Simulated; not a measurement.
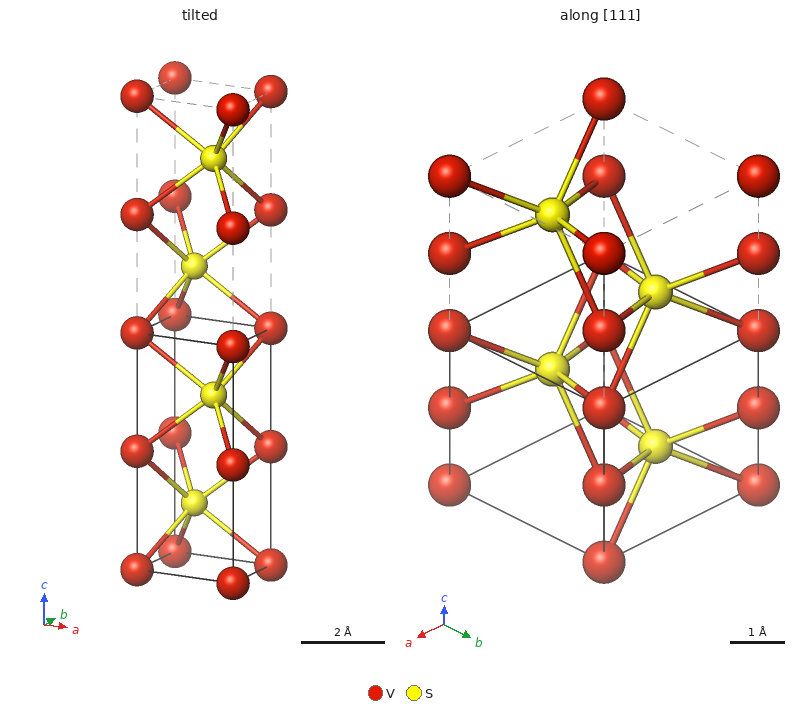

A ball-and-stick rendering, viewed slightly off an axis and along [111]. The conventional unit cell (solid box) is repeated to 1×1×2 cells. Cell: a = 3.340 Å, b = 3.340 Å, c = 5.785 Å, α = 90.00°, β = 90.00°, γ = 120.00°.

The formula is VS. The space group is P6_3/mmc (No. 194); the lattice is primitive hexagonal. Its structure type: nickel arsenide (NiAs) type. With Z = 2, the cell contains 2 V, 2 S. V bonds to six S in an octahedral arrangement at about 2.4 Å. S is linked to six V in a distorted trigonal prismatic arrangement at about 2.4 Å. Not all metal-metal contacts are counted. The bonds build a three-dimensional framework.

Origin of the cell: a structure as deposited in the Crystallography Open Database. Earlier steps of the study may have refined or changed the cell and positions. It went into a calculation with the program.

At this level of theory the cell isn't at rest (compressed, at 17 GPa), so its distances can differ from those at equilibrium, the more so the softer the solid.

Cost: the run behind this (4 atoms in its input) took 14 s on 2 threads (processor not recorded). The program was a development build.
